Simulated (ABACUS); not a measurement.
# ZrN: 7 runs along one coordinate

System: ZrN (Fm-3m, 2 atoms in the cell).
Method: Kohn-Sham DFT of a periodic cell, PBE, PseudoDojo NC SR 0.4.1 PBE standard, no spin polarisation (ABACUS 3.10.1).

The 7 runs differ only in the geometry, by an even scaling of the cell at fixed fractional positions. The structure derives from an entry of the Crystallography Open Database.

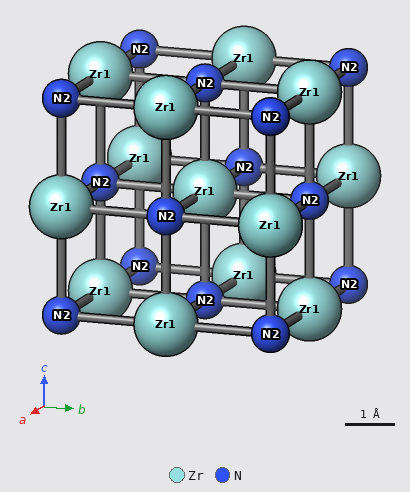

Figure 1. The structure of run 4 (ball-and-stick view of the cell 4 times as large as that of the calculation, set on its symmetry axes, seen slightly off an axis; atoms are numbered from 1 in the order of the input).

**Input of run 4**
```
INPUT_PARAMETERS
suffix              ZrN
calculation         scf
basis_type          pw
pseudo_dir          ./
symmetry            1
dft_functional      pbe
ecutwfc             84
pseudo_rcut         10
nspin               1
nbands              13
ks_solver           dav
smearing_method     fd
smearing_sigma      0.00367493
scf_thr             1e-08
scf_nmax            100
mixing_type         broyden
mixing_beta         0.7
cal_force           1
cal_stress          1
kpar                4
```

**File STRU of run 4**
```
ATOMIC_SPECIES
Zr 91.2240 Zr.upf
N 14.0070 N.upf

LATTICE_CONSTANT
1.8897261246

LATTICE_VECTORS
0.0000000000 2.3000000000 2.3000000000
2.3000000000 0.0000000000 2.3000000000
2.3000000000 2.3000000000 0.0000000000

ATOMIC_POSITIONS
Direct

Zr
0.0
1
0.5000000000 0.5000000000 0.5000000000 1 1 1

N
0.0
1
0.0000000000 0.0000000000 0.0000000000 1 1 1
```

**File KPT of run 4**
```
K_POINTS
0
Gamma
10 10 10 0 0 0
```

Command:
```bash
OMP_NUM_THREADS=1 mpirun -np 4 abacus > log
```

Run 6 differs from it as follows:
```diff
-0.0000000000 2.3000000000 2.3000000000
-2.3000000000 0.0000000000 2.3000000000
-2.3000000000 2.3000000000 0.0000000000
+0.0000000000 2.3302666288 2.3302666288
+2.3302666288 0.0000000000 2.3302666288
+2.3302666288 2.3302666288 0.0000000000
```

**Results, with one run withheld**

```csv
run,volume per atom (Å³),"free energy per atom, from the lowest run given (meV)",pressure (GPa)
1,11.437,34.81,16.78
2,11.680,14.26,10.35
3,11.924,2.97,4.58
4,12.167,0.00,−0.61
5,12.410,4.50,−5.27
6,12.654,?,?
7,12.897,32.98,−13.22
```

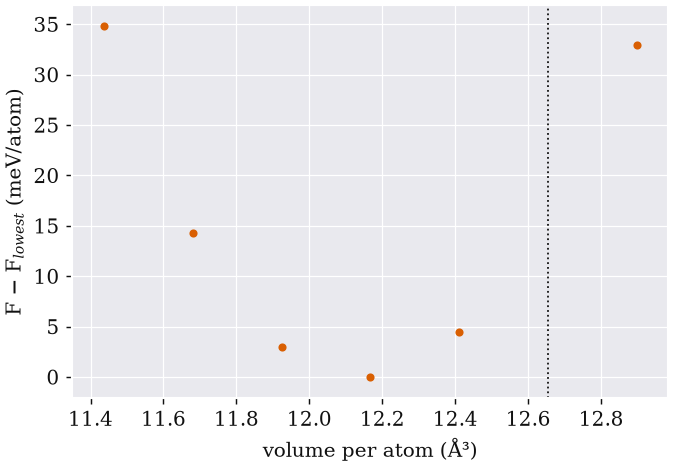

Figure 2. Free energy per atom of the runs given; the dotted line marks run 6.

Fit the runs given and predict run 6.

A cubic polynomial in V^(−2/3) (the Birch–Murnaghan form), fitted to the 6 runs given, misses them by at most 0.01 meV per atom. With x = V^(−2/3) − 0.19005 Å⁻², it reads F = 0.24607 + 838.13 x + 5.9159e+05 x² + 5.7277e+05 x³ (meV per atom). At run 6 it gives 15.75 meV per atom, and the run itself gives 15.72. The slope of the fit gives a pressure −dF/dV of −9.45 GPa there, and the run prints −9.46 GPa. The fit has its minimum at 12.138 Å³ per atom, where V d²F/dV² gives 248 GPa: the bulk modulus at this level, since symmetry fixes the shape and the positions.

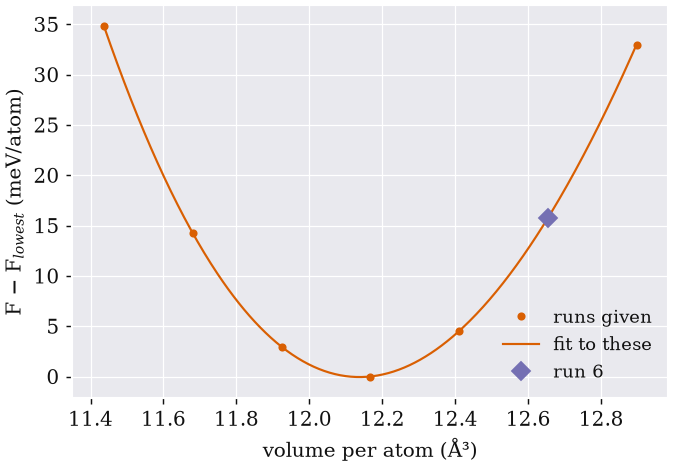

Figure 3. The fit and the withheld run.

**Some lines of the output (run 6)**
```
[...]
 E_Fermi        1.2541925420         17.0641649602
 E_Fermi        1.2475793431         16.9741877729
 E_Fermi        1.2470912388         16.9675467737
 E_Fermi        1.2415929998         16.8927393944
 E_Fermi        1.2433725147         16.9169509367
 E_Fermi        1.2439941395         16.9254085762
 E_Fermi        1.2439352796         16.9246077460
 E_Fermi        1.2440398949         16.9260311102
 E_KS(sigma->0) -122.2437096576      -1663.2109960004
 E_Fermi        1.2440424984         16.9260665327
 final etot is -1663.2143088 eV
 EFERMI = 16.926066533 eV
 TOTAL-PRESSURE: -94.577411 KBAR
 !FINAL_ETOT_IS -1663.2143087544213813 eV
```

Notes: The cell holds an odd number of electrons but the run has no spin polarisation.

Time and hardware: 7 timed runs behind this (PBE equation of state; inputs of 2 atoms) needed 4.2 to 5.6 s of wall time each (median 4.5 s), on 4 MPI ranks of Intel Xeon 6975P-C (Granite Rapids). The hosts were shared with other jobs, which can slow a run.
